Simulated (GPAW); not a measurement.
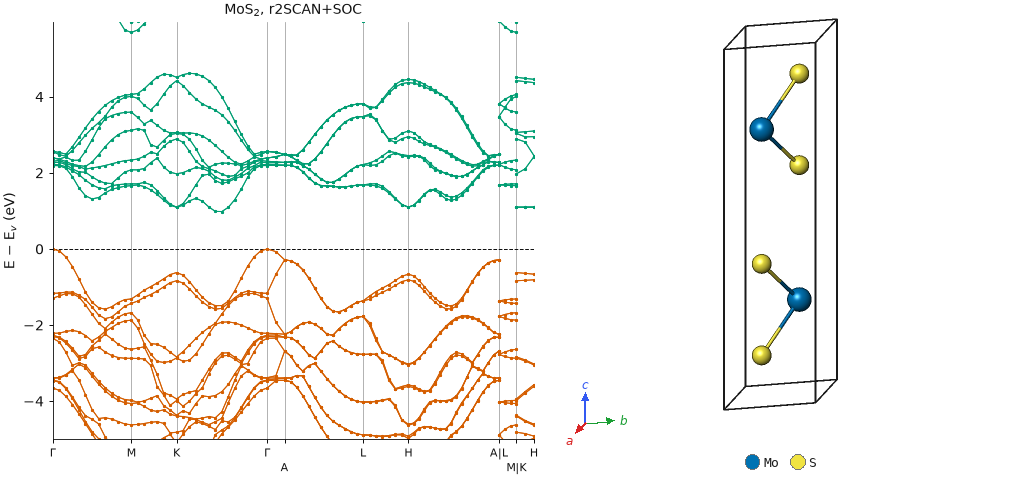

Band structure, beside the structure. Energies are counted from the top of the valence band.

Input of the run:

```python
import numpy as np
from ase.dft.bandgap import bandgap
from ase.io import write
from ase.spacegroup import crystal
from ase.units import GPa
from gpaw import GPAW, PW
from gpaw.spinorbit import soc_eigenstates

# Mo 2c
# S 4f
atoms = crystal(['Mo', 'S'],
                basis=[[0.6666666667, 0.3333333333, 0.75],
                       [0.6666666667, 0.3333333333, 0.377]],
                spacegroup=194, setting=1,  # P6_3/mmc
                cellpar=[3.169, 3.169, 12.324, 90.0, 90.0, 120.0],
                primitive_cell=True)

calc = GPAW(mode=PW(600),
            xc='MGGA_X_R2SCAN+MGGA_C_R2SCAN',
            kpts={'size': (6, 6, 2), 'gamma': True},
            occupations={'name': 'fermi-dirac', 'width': 0.05},
            nbands=46,
            convergence={'density': 1e-05, 'energy': 1e-05},
            maxiter=150,
            txt='gpaw.txt')
atoms.calc = calc
energy = atoms.get_potential_energy()
forces = atoms.get_forces()
stress = atoms.get_stress()
calc.write('gs.gpw')
write('result.traj', atoms)
print(f'Energy: {energy:.6f} eV')
print('Forces (eV/A):')
print(forces.round(4))
print('Stress (GPa):', (stress / GPa).round(3))
print('Fermi level:', round(calc.get_fermi_level(), 4), 'eV')
print(f'Gap: {bandgap(calc)[0]:.4f} eV, direct: {bandgap(calc, direct=True)[0]:.4f} eV')

path = atoms.cell.bandpath('GMKGALHA,LM,KH', npoints=80, eps=1e-4)
bs_calc = calc.fixed_density(kpts=path, symmetry='off', nbands=69,
                             convergence={'bands': 'CBM+6.0', 'eigenstates': 1e-6}, txt='bands.txt')
bs = bs_calc.band_structure()
bs.write('bs.json')
print(f'Gap on the path: {bandgap(bs_calc)[0]:.4f} eV')

soc = soc_eigenstates(bs_calc, theta=90, phi=0, ignore_xc_potential=True)
np.savetxt('soc_bands.dat', soc.eigenvalues(), fmt='%.4f')
mesh = soc_eigenstates('gs.gpw', theta=90, phi=0, ignore_xc_potential=True)
np.savetxt('soc_mesh.dat', mesh.eigenvalues(), fmt='%.4f')
print('Fermi level with spin-orbit coupling:', round(mesh.fermi_level, 4), 'eV')
```

System: MoS₂, space group P6_3/mmc, 6 atoms in the cell.

Computed with GPAW 26.7.0: r2SCAN, GPAW PAW data sets (gpaw-data 1.2.1), spin-orbit coupling, no magnetisation, 6×6×2 k mesh, 600 eV cutoff.

Q: Read off the fundamental gap and say whether it is direct.

A: The bands leave a gap. The gap along this path is 0.98 eV and indirect, from the valence-band top at Γ to the conduction-band bottom between K and Γ; the smallest direct gap is 1.72 eV, at K.

Q: How much do the top valence band and the lowest conduction band disperse along the path?

A: The top valence band spans 1.7 eV and the lowest conduction band 1.2 eV.

Q: What are the direct gaps at K, Γ and L?

A: The direct gaps are 1.72 eV at K, 2.19 eV at Γ and 3.05 eV at L.

The k mesh is coarse. Spin-orbit coupling was added after a scalar SCF, so levels and gaps hold it while energy, forces, pressure and moments don't. This program's spin-orbit splittings come out too wide for heavy elements. The PAW data sets were made with another functional. LDA, GGA and most meta-GGA functionals understate gaps.

Time and hardware: the r2SCAN band structure behind this (6 atoms in its input) took 11 min of wall time on one thread of Arm Neoverse V2. The host was shared with other jobs.
